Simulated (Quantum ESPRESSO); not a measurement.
Electronic-structure run of SnTe (part 1 of 3)

The run: band-structure run of SnTe (Fm-3m, 2 atoms in the cell). Method and program: Kohn-Sham DFT of a periodic cell, SCAN, SG15 PBE 1.2, no spin polarisation (Quantum ESPRESSO 7.5).

The structure derives from an entry of the Crystallography Open Database.

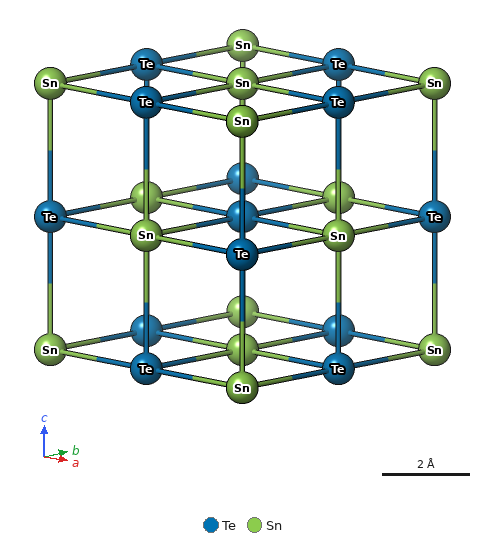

**Figure 1.** The structure as given in the input (ball-and-stick view of the cell 4 times as large as that of the calculation, set on its symmetry axes, seen at an oblique angle).

The input:
```
&CONTROL
  calculation = 'scf'
  prefix = 'pwscf'
  outdir = './tmp'
  pseudo_dir = './pseudo'
  tprnfor = .true.
  tstress = .true.
  disk_io = 'low'
/
&SYSTEM
  ibrav = 0
  nat = 2
  ntyp = 2
  ecutwfc = 70
  nbnd = 22
  input_dft = 'scan'
  occupations = 'smearing'
  smearing = 'fd'
  degauss = 0.00367493
  nosym = .true.
/
&ELECTRONS
  conv_thr = 1d-08
  electron_maxstep = 120
  mixing_beta = 0.5
/
ATOMIC_SPECIES
Te   127.6000 Te_ONCV_PBE-1.2.upf
Sn   118.7100 Sn_ONCV_PBE-1.2.upf
CELL_PARAMETERS bohr
   0.0000000000    5.9542435598    5.9542435598
   5.9542435598    0.0000000000    5.9542435598
   5.9542435598    5.9542435598    0.0000000000
ATOMIC_POSITIONS bohr
Te     5.9542435598    5.9542435598    5.9542435598
Sn     0.0000000000    0.0000000000    0.0000000000
K_POINTS automatic
5 5 5 0 0 0
```

File pp_density.in:
```
&INPUTPP
  prefix = 'pwscf'
  outdir = './tmp'
  filplot = 'density.dat'
  plot_num = 0
/
&PLOT
  nfile = 1
  filepp(1) = 'density.dat'
  iflag = 3
  output_format = 6
  fileout = 'density.cube'
/
```

File pp_potential.in:
```
&INPUTPP
  prefix = 'pwscf'
  outdir = './tmp'
  filplot = 'potential.dat'
  plot_num = 11
/
&PLOT
  nfile = 1
  filepp(1) = 'potential.dat'
  iflag = 3
  output_format = 6
  fileout = 'potential.cube'
/
```

File pp_elf.in:
```
&INPUTPP
  prefix = 'pwscf'
  outdir = './tmp'
  filplot = 'elf.dat'
  plot_num = 8
/
&PLOT
  nfile = 1
  filepp(1) = 'elf.dat'
  iflag = 3
  output_format = 6
  fileout = 'elf.cube'
/
```

File bands.in:
```
&CONTROL
  calculation = 'bands'
  prefix = 'pwscf'
  outdir = './tmp'
  pseudo_dir = './pseudo'
  disk_io = 'low'
  verbosity = 'high'
/
&SYSTEM
  ibrav = 0
  nat = 2
  ntyp = 2
  ecutwfc = 70
  nbnd = 22
  input_dft = 'scan'
  occupations = 'smearing'
  smearing = 'fd'
  degauss = 0.00367493
  nosym = .true.
/
&ELECTRONS
  conv_thr = 1d-08
  electron_maxstep = 120
  mixing_beta = 0.5
  diago_full_acc = .true.
  startingwfc = 'random'
/
ATOMIC_SPECIES
Te   127.6000 Te_ONCV_PBE-1.2.upf
Sn   118.7100 Sn_ONCV_PBE-1.2.upf
CELL_PARAMETERS bohr
   0.0000000000    5.9542435598    5.9542435598
   5.9542435598    0.0000000000    5.9542435598
   5.9542435598    5.9542435598    0.0000000000
ATOMIC_POSITIONS bohr
Te     5.9542435598    5.9542435598    5.9542435598
Sn     0.0000000000    0.0000000000    0.0000000000
K_POINTS crystal
60
 0.0000000000  0.0000000000  0.0000000000 1
 0.0625000000  0.0000000000  0.0625000000 1
 0.1250000000  0.0000000000  0.1250000000 1
 0.1875000000  0.0000000000  0.1875000000 1
 0.2500000000  0.0000000000  0.2500000000 1
 0.3125000000  0.0000000000  0.3125000000 1
 0.3750000000  0.0000000000  0.3750000000 1
 0.4375000000  0.0000000000  0.4375000000 1
 0.5000000000  0.0000000000  0.5000000000 1
 0.5000000000  0.0625000000  0.5625000000 1
 0.5000000000  0.1250000000  0.6250000000 1
 0.5000000000  0.1875000000  0.6875000000 1
 0.5000000000  0.2500000000  0.7500000000 1
 0.4375000000  0.3125000000  0.7500000000 1
 0.3750000000  0.3750000000  0.7500000000 1
 0.3375000000  0.3375000000  0.6750000000 1
 0.3000000000  0.3000000000  0.6000000000 1
 0.2625000000  0.2625000000  0.5250000000 1
 0.2250000000  0.2250000000  0.4500000000 1
 0.1875000000  0.1875000000  0.3750000000 1
 0.1500000000  0.1500000000  0.3000000000 1
 0.1125000000  0.1125000000  0.2250000000 1
 0.0750000000  0.0750000000  0.1500000000 1
 0.0375000000  0.0375000000  0.0750000000 1
 0.0000000000  0.0000000000  0.0000000000 1
 0.0625000000  0.0625000000  0.0625000000 1
 0.1250000000  0.1250000000  0.1250000000 1
 0.1875000000  0.1875000000  0.1875000000 1
 0.2500000000  0.2500000000  0.2500000000 1
 0.3125000000  0.3125000000  0.3125000000 1
 0.3750000000  0.3750000000  0.3750000000 1
 0.4375000000  0.4375000000  0.4375000000 1
 0.5000000000  0.5000000000  0.5000000000 1
 0.5250000000  0.4500000000  0.5250000000 1
 0.5500000000  0.4000000000  0.5500000000 1
 0.5750000000  0.3500000000  0.5750000000 1
 0.6000000000  0.3000000000  0.6000000000 1
 0.6250000000  0.2500000000  0.6250000000 1
 0.5833333333  0.2500000000  0.6666666667 1
 0.5416666667  0.2500000000  0.7083333333 1
 0.5000000000  0.2500000000  0.7500000000 1
 0.5000000000  0.2857142857  0.7142857143 1
 0.5000000000  0.3214285714  0.6785714286 1
 0.5000000000  0.3571428571  0.6428571429 1
 0.5000000000  0.3928571429  0.6071428571 1
 0.5000000000  0.4285714286  0.5714285714 1
 0.5000000000  0.4642857143  0.5357142857 1
 0.5000000000  0.5000000000  0.5000000000 1
 0.4821428571  0.4821428571  0.5357142857 1
 0.4642857143  0.4642857143  0.5714285714 1
 0.4464285714  0.4464285714  0.6071428571 1
 0.4285714286  0.4285714286  0.6428571429 1
 0.4107142857  0.4107142857  0.6785714286 1
 0.3928571429  0.3928571429  0.7142857143 1
 0.3750000000  0.3750000000  0.7500000000 1
 0.6250000000  0.2500000000  0.6250000000 1
 0.5937500000  0.1875000000  0.5937500000 1
 0.5625000000  0.1250000000  0.5625000000 1
 0.5312500000  0.0625000000  0.5312500000 1
 0.5000000000  0.0000000000  0.5000000000 1
```

Launch command:
```bash
OMP_NUM_THREADS=1 mpirun -n 2 pw.x -nk 2 -in pw.in > pw.out
OMP_NUM_THREADS=1 mpirun -n 1 pp.x -in pp_density.in > pp_density.out
OMP_NUM_THREADS=1 mpirun -n 1 pp.x -in pp_potential.in > pp_potential.out
OMP_NUM_THREADS=1 mpirun -n 1 pp.x -in pp_elf.in > pp_elf.out
OMP_NUM_THREADS=1 mpirun -n 2 pw.x -nk 2 -in bands.in > bands.out
```

The program's output:
```
This program is part of the open-source Quantum ESPRESSO suite
     for quantum simulation of materials; please cite
         "P. Giannozzi et al., J. Phys.:Condens. Matter 21 395502 (2009);
         "P. Giannozzi et al., J. Phys.:Condens. Matter 29 465901 (2017);
         "P. Giannozzi et al., J. Chem. Phys. 152 154105 (2020);
          URL
     in publications or presentations arising from this work. More details at

     IMPORTANT: XC functional enforced from input :
     Exchange-correlation= SCAN
                           (   0   0   0   0   0 263 267)
     Any further DFT definition will be discarded
     Please, verify this is what you really want

     K-points division:     npool     =       2
     Subspace diagonalization in iterative solution of the eigenvalue problem:
     a serial algorithm will be used

     G-vector sticks info
     --------------------
     sticks:   dense  smooth     PW     G-vecs:    dense   smooth      PW
     Sum        1369    1369    397                33487    33487    5209

     Using Slab Decomposition

     bravais-lattice index     =            0
     lattice parameter (alat)  =       8.4206  a.u.
     unit-cell volume          =     422.1918 (a.u.)^3
     number of atoms/cell      =            2
     number of atomic types    =            2
     number of electrons       =        30.00
     number of Kohn-Sham states=           22
     kinetic-energy cutoff     =      70.0000  Ry
     charge density cutoff     =     280.0000  Ry
     scf convergence threshold =      1.0E-08
     mixing beta               =       0.5000
     number of iterations used =            8  plain     mixing
     Exchange-correlation= SCAN
                           (   0   0   0   0   0 263 267)

     celldm(1)=   8.420572  celldm(2)=   0.000000  celldm(3)=   0.000000
     celldm(4)=   0.000000  celldm(5)=   0.000000  celldm(6)=   0.000000

     crystal axes: (cart. coord. in units of alat)
               a(1) = (   0.000000   0.707107   0.707107 )
               a(2) = (   0.707107   0.000000   0.707107 )
               a(3) = (   0.707107   0.707107   0.000000 )

     reciprocal axes: (cart. coord. in units 2 pi/alat)
               b(1) = ( -0.707107  0.707107  0.707107 )
               b(2) = (  0.707107 -0.707107  0.707107 )
               b(3) = (  0.707107  0.707107 -0.707107 )

     PseudoPot. # 1 for Te read from file:
     Te_ONCV_PBE-1.2.upf
     Pseudo is Norm-conserving, Zval = 16.0
     Generated using ONCVPSP code by D. R. Hamann
     Using radial grid of  602 points,  6 beta functions with:
                l(1) =   0
                l(2) =   0
                l(3) =   1
                l(4) =   1
                l(5) =   2
                l(6) =   2

     PseudoPot. # 2 for Sn read from file:
     Sn_ONCV_PBE-1.2.upf
     Pseudo is Norm-conserving, Zval = 14.0
     Generated using ONCVPSP code by D. R. Hamann
     Using radial grid of  602 points,  6 beta functions with:
                l(1) =   0
                l(2) =   0
                l(3) =   1
                l(4) =   1
                l(5) =   2
                l(6) =   2

     atomic species   valence    mass     pseudopotential
     Te               16.00   127.60000     Te( 1.00)
     Sn               14.00   118.71000     Sn( 1.00)

     No symmetry found

   Cartesian axes

     site n.     atom                  positions (alat units)
         1        Te     tau(   1) = (   0.7071068   0.7071068   0.7071068  )
         2        Sn     tau(   2) = (   0.0000000   0.0000000   0.0000000  )

     number of k points=    63  Fermi-Dirac smearing, width (Ry)=  0.0037
                       cart. coord. in units 2pi/alat
        k(    1) = (   0.0000000   0.0000000   0.0000000), wk =   0.0160000
        k(    2) = (   0.1414214   0.1414214  -0.1414214), wk =   0.0320000
        k(    3) = (   0.2828427   0.2828427  -0.2828427), wk =   0.0320000
        k(    4) = (   0.1414214  -0.1414214   0.1414214), wk =   0.0320000
        k(    5) = (   0.2828427  -0.0000000   0.0000000), wk =   0.0320000
        k(    6) = (   0.4242641   0.1414214  -0.1414214), wk =   0.0320000
        k(    7) = (  -0.1414214  -0.4242641   0.4242641), wk =   0.0320000
        k(    8) = (   0.0000000  -0.2828427   0.2828427), wk =   0.0320000
        k(    9) = (   0.2828427  -0.2828427   0.2828427), wk =   0.0320000
        k(   10) = (   0.4242641  -0.1414214   0.1414214), wk =   0.0320000
        k(   11) = (   0.5656854  -0.0000000   0.0000000), wk =   0.0320000
        k(   12) = (   0.0000000  -0.5656854   0.5656854), wk =   0.0320000
        k(   13) = (   0.1414214  -0.4242641   0.4242641), wk =   0.0320000
        k(   14) = (  -0.1414214   0.1414214   0.1414214), wk =   0.0320000
        k(   15) = (  -0.0000000   0.2828427   0.0000000), wk =   0.0320000
        k(   16) = (   0.1414214   0.4242641  -0.1414214), wk =   0.0320000
        k(   17) = (  -0.4242641  -0.1414214   0.4242641), wk =   0.0320000
        k(   18) = (  -0.2828427   0.0000000   0.2828427), wk =   0.0320000
        k(   19) = (   0.0000000  -0.0000000   0.2828427), wk =   0.0320000
        k(   20) = (   0.1414214   0.1414214   0.1414214), wk =   0.0320000
        k(   21) = (   0.2828427   0.2828427   0.0000000), wk =   0.0320000
        k(   22) = (  -0.2828427  -0.2828427   0.5656854), wk =   0.0320000
        k(   23) = (  -0.1414214  -0.1414214   0.4242641), wk =   0.0320000
        k(   24) = (   0.1414214  -0.1414214   0.4242641), wk =   0.0320000
        k(   25) = (   0.2828427  -0.0000000   0.2828427), wk =   0.0320000
        k(   26) = (   0.4242641   0.1414214   0.1414214), wk =   0.0320000
        k(   27) = (  -0.1414214  -0.4242641   0.7071068), wk =   0.0320000
        k(   28) = (   0.0000000  -0.2828427   0.5656854), wk =   0.0320000
        k(   29) = (  -0.4242641   0.4242641  -0.1414214), wk =   0.0320000
        k(   30) = (  -0.2828427   0.5656854  -0.2828427), wk =   0.0320000
        k(   31) = (  -0.1414214   0.7071068  -0.4242641), wk =   0.0320000
        k(   32) = (  -0.7071068   0.1414214   0.1414214), wk =   0.0320000
        k(   33) = (  -0.5656854   0.2828427  -0.0000000), wk =   0.0320000
        k(   34) = (  -0.2828427   0.2828427   0.0000000), wk =   0.0320000
        k(   35) = (  -0.1414214   0.4242641  -0.1414214), wk =   0.0320000
        k(   36) = (   0.0000000   0.5656854  -0.2828427), wk =   0.0320000
        k(   37) = (  -0.5656854  -0.0000000   0.2828427), wk =   0.0320000
        k(   38) = (  -0.4242641   0.1414214   0.1414214), wk =   0.0320000
        k(   39) = (  -0.2828427   0.2828427   0.2828427), wk =   0.0320000
        k(   40) = (  -0.1414214   0.4242641   0.1414214), wk =   0.0320000
        k(   41) = (  -0.0000000   0.5656854   0.0000000), wk =   0.0320000
        k(   42) = (  -0.5656854   0.0000000   0.5656854), wk =   0.0320000
        k(   43) = (  -0.4242641   0.1414214   0.4242641), wk =   0.0320000
        k(   44) = (  -0.1414214   0.1414214   0.4242641), wk =   0.0320000
        k(   45) = (   0.0000000   0.2828427   0.2828427), wk =   0.0320000
        k(   46) = (   0.1414214   0.4242641   0.1414214), wk =   0.0320000
        k(   47) = (  -0.4242641  -0.1414214   0.7071068), wk =   0.0320000
        k(   48) = (  -0.2828427   0.0000000   0.5656854), wk =   0.0320000
        k(   49) = (   0.0000000  -0.0000000   0.5656854), wk =   0.0320000
        k(   50) = (   0.1414214   0.1414214   0.4242641), wk =   0.0320000
        k(   51) = (   0.2828427   0.2828427   0.2828427), wk =   0.0320000
        k(   52) = (  -0.2828427  -0.2828427   0.8485281), wk =   0.0320000
        k(   53) = (  -0.1414214  -0.1414214   0.7071068), wk =   0.0320000
        k(   54) = (  -0.5656854   0.5656854  -0.0000000), wk =   0.0320000
        k(   55) = (  -0.4242641   0.7071068  -0.1414214), wk =   0.0320000
        k(   56) = (  -0.2828427   0.8485281  -0.2828427), wk =   0.0320000
        k(   57) = (  -0.8485281   0.2828427   0.2828427), wk =   0.0320000
        k(   58) = (  -0.7071068   0.4242641   0.1414214), wk =   0.0320000
        k(   59) = (  -0.4242641   0.4242641   0.1414214), wk =   0.0320000
        k(   60) = (  -0.2828427   0.5656854   0.0000000), wk =   0.0320000
        k(   61) = (  -0.1414214   0.7071068  -0.1414214), wk =   0.0320000
        k(   62) = (  -0.7071068   0.1414214   0.4242641), wk =   0.0320000
        k(   63) = (  -0.5656854   0.2828427   0.2828427), wk =   0.0320000

     Dense  grid:    33487 G-vectors     FFT dimensions: (  45,  45,  45)

     WARNING: libxc functional with ID  263 depends
      on external parameters: check the user_guide of
      QE if you need to modify them or to check their
      default values.

     Initial potential from superposition of free atoms

     starting charge      29.8745, renormalised to      30.0000
     Starting wfcs are random

     Self-consistent Calculation

     iteration #  1     ecut=    70.00 Ry     beta= 0.50
     Davidson diagonalization with overlap
     ethr =  1.00E-02,  avg # of iterations =  8.7

     total energy              =    -293.59715906 Ry
     estimated scf accuracy    <      57.29489906 Ry

     iteration #  2     ecut=    70.00 Ry     beta= 0.50
     Davidson diagonalization with overlap
     ethr =  1.00E-02,  avg # of iterations =  1.0

     total energy              =    -294.08494093 Ry
     estimated scf accuracy    <      17.34524075 Ry

     iteration #  3     ecut=    70.00 Ry     beta= 0.50
     Davidson diagonalization with overlap
     ethr =  1.00E-02,  avg # of iterations =  1.0

     total energy              =    -294.10571858 Ry
     estimated scf accuracy    <       0.12647066 Ry

     iteration #  4     ecut=    70.00 Ry     beta= 0.50
     Davidson diagonalization with overlap
     ethr =  4.22E-04,  avg # of iterations =  1.8

     total energy              =    -294.10748576 Ry
     estimated scf accuracy    <       0.00739154 Ry

     iteration #  5     ecut=    70.00 Ry     beta= 0.50
     Davidson diagonalization with overlap
     ethr =  2.46E-05,  avg # of iterations =  6.2

     total energy              =    -294.10778765 Ry
     estimated scf accuracy    <       0.00015272 Ry

     iteration #  6     ecut=    70.00 Ry     beta= 0.50
     Davidson diagonalization with overlap
     ethr =  5.09E-07,  avg # of iterations =  2.9

     total energy              =    -294.10783324 Ry
     estimated scf accuracy    <       0.00006324 Ry

     iteration #  7     ecut=    70.00 Ry     beta= 0.50
     Davidson diagonalization with overlap
     ethr =  2.11E-07,  avg # of iterations =  2.0

     total energy              =    -294.10784137 Ry
     estimated scf accuracy    <       0.00000470 Ry

     iteration #  8     ecut=    70.00 Ry     beta= 0.50
     Davidson diagonalization with overlap
     ethr =  1.57E-08,  avg # of iterations =  2.0

     total energy              =    -294.10784306 Ry
     estimated scf accuracy    <       0.00001372 Ry

     iteration #  9     ecut=    70.00 Ry     beta= 0.50
     Davidson diagonalization with overlap
     ethr =  1.57E-08,  avg # of iterations =  2.0

     total energy              =    -294.10784358 Ry
     estimated scf accuracy    <       0.00000006 Ry

     iteration # 10     ecut=    70.00 Ry     beta= 0.50
     Davidson diagonalization with overlap
     ethr =  1.98E-10,  avg # of iterations =  2.3

     total energy              =    -294.10784362 Ry
     estimated scf accuracy    <       0.00000004 Ry

     iteration # 11     ecut=    70.00 Ry     beta= 0.50
     Davidson diagonalization with overlap
     ethr =  1.28E-10,  avg # of iterations =  2.2

     total energy              =    -294.10784364 Ry
     estimated scf accuracy    <       0.00000001 Ry

     iteration # 12     ecut=    70.00 Ry     beta= 0.50
     Davidson diagonalization with overlap
     ethr =  3.40E-11,  avg # of iterations =  1.5

     End of self-consistent calculation

          k = 0.0000 0.0000 0.0000 (  4279 PWs)   bands (ev):

   -25.6081 -25.6081 -25.6081 -25.5441 -25.5441 -10.6420 -10.6420 -10.6264
   -10.6264 -10.6264  -2.6057   5.7515   8.4313   8.4313   8.4313  14.1449
    14.1449  14.1449  16.1205  16.1205  16.1205  18.2878

          k = 0.1414 0.1414-0.1414 (  4164 PWs)   bands (ev):

   -25.6079 -25.6078 -25.6078 -25.5439 -25.5439 -10.6447 -10.6447 -10.6258
   -10.6238 -10.6238  -2.2680   4.2539   8.5221   8.5221   9.4331  12.8038
    12.8038  12.9131  16.1878  16.9382  16.9382  20.4459

          k = 0.2828 0.2828-0.2828 (  4179 PWs)   bands (ev):

   -25.6076 -25.6073 -25.6073 -25.5437 -25.5437 -10.6497 -10.6497 -10.6249
   -10.6190 -10.6190  -1.4900   2.3649   8.7896   8.7896  10.4067  11.3264
    11.3264  11.4041  18.0008  19.1702  19.1702  21.3128

          k = 0.1414-0.1414 0.1414 (  4164 PWs)   bands (ev):

   -25.6079 -25.6078 -25.6078 -25.5439 -25.5439 -10.6447 -10.6447 -10.6258
   -10.6238 -10.6238  -2.2680   4.2539   8.5221   8.5221   9.4331  12.8038
    12.8038  12.9131  16.1878  16.9382  16.9382  20.4459

          k = 0.2828-0.0000 0.0000 (  4164 PWs)   bands (ev):

   -25.6082 -25.6075 -25.6075 -25.5441 -25.5438 -10.6510 -10.6399 -10.6280
   -10.6219 -10.6219  -2.1578   4.3633   7.7753   7.7753   9.5992  11.8515
    14.4748  14.4748  14.6775  18.1263  18.1263  18.7803

          k = 0.4243 0.1414-0.1414 (  4146 PWs)   bands (ev):

   -25.6080 -25.6071 -25.6070 -25.5441 -25.5436 -10.6571 -10.6424 -10.6269
   -10.6188 -10.6174  -1.5175   3.0821   7.4804   7.6216   8.3743  13.1103
    13.5540  13.9176  15.2181  19.9258  20.2648  21.0496

          k =-0.1414-0.4243 0.4243 (  4177 PWs)   bands (ev):

   -25.6075 -25.6072 -25.6070 -25.5439 -25.5436 -10.6547 -10.6479 -10.6231
   -10.6196 -10.6173  -1.1482   2.3591   6.6994   8.2040   9.1234  12.1071
    12.3955  14.5299  17.6167  18.3819  19.1608  22.0428

          k = 0.0000-0.2828 0.2828 (  4181 PWs)   bands (ev):

   -25.6077 -25.6075 -25.6074 -25.5438 -25.5438 -10.6491 -10.6472 -10.6245
   -10.6215 -10.6203  -1.7677   3.2651   7.0447   9.0183  10.3885  11.3430
    11.3893  14.6601  16.5402  17.2283  19.5777  20.0170

          k = 0.2828-0.2828 0.2828 (  4179 PWs)   bands (ev):

   -25.6076 -25.6073 -25.6073 -25.5437 -25.5437 -10.6497 -10.6497 -10.6249
   -10.6190 -10.6190  -1.4900   2.3649   8.7896   8.7896  10.4067  11.3264
    11.3264  11.4041  18.0008  19.1702  19.1702  21.3128

          k = 0.4243-0.1414 0.1414 (  4146 PWs)   bands (ev):

   -25.6080 -25.6071 -25.6070 -25.5441 -25.5436 -10.6571 -10.6424 -10.6269
   -10.6188 -10.6174  -1.5175   3.0821   7.4804   7.6216   8.3743  13.1103
    13.5540  13.9176  15.2181  19.9258  20.2648  21.0496

          k = 0.5657-0.0000 0.0000 (  4144 PWs)   bands (ev):

   -25.6085 -25.6065 -25.6065 -25.5445 -25.5434 -10.6674 -10.6366 -10.6307
   -10.6141 -10.6141  -1.1883   3.7106   5.8783   6.9490   6.9490  13.5959
    15.4994  15.4994  16.0746  20.0995  21.1463  22.3171

          k = 0.0000-0.5657 0.5657 (  4176 PWs)   bands (ev):
```

The SCAN band structure behind this (2 atoms in its input) took 6.1 min of wall time on 2 MPI ranks of Arm Neoverse V1. The host was shared, so the time is rough.
